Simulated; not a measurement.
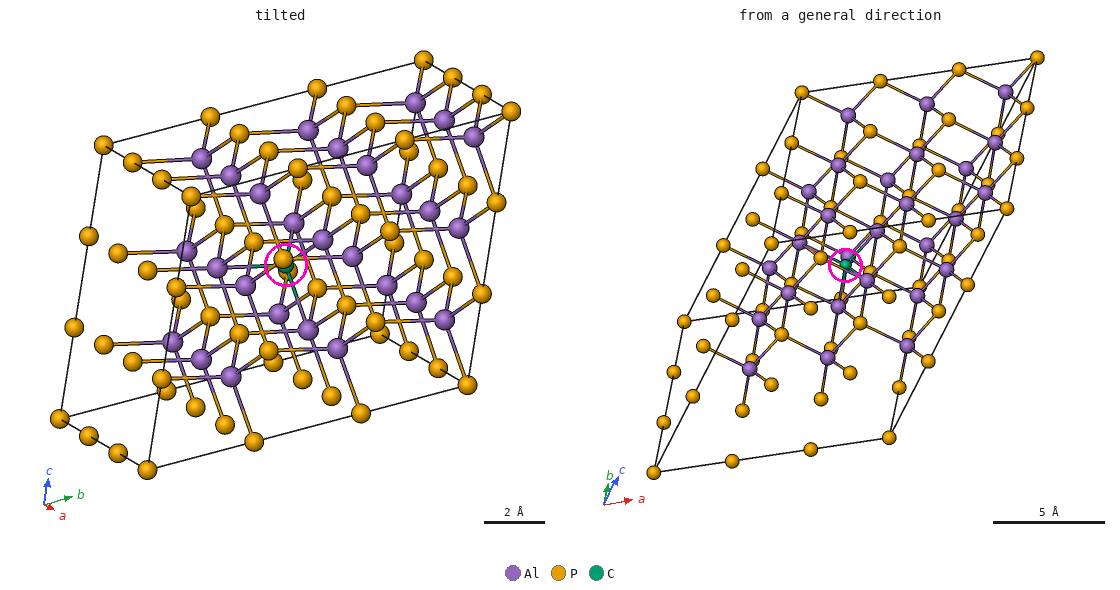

View slightly off an axis and from a general direction, drawn as a ball-and-stick model. Atoms at the boundary of the supercell (the box) are drawn once for each face, edge or corner they touch. The host is AlP, in a cell of 54 sites, and the cell carries a charge of +1. A ring marks the defect's site.

**Identify the point defect.**

An interstitial carbon atom. It is bonded to four Al in a tetrahedral arrangement at about 2.4 Å.

Theory: DFT PBE, scalar-relativistic, plane waves, PAW. Numerical settings: 420 eV cutoff, 1×1×1 k-mesh, Gaussian smearing of 0.01 eV, collinear spins.

**Is there a net moment in the defective cell?**

Yes, 1.0 μB in the cell.

The atoms were relaxed in the host's cell with the program, DFT PBE, scalar-relativistic, plane waves, PAW.

Timing: the PBE relaxation behind this (55 atoms in its input) needed 37 s (wall time) on 4 threads of Arm Neoverse V2, with a peak memory of 1.5 GiB. The machine was shared, and the program was a development build.
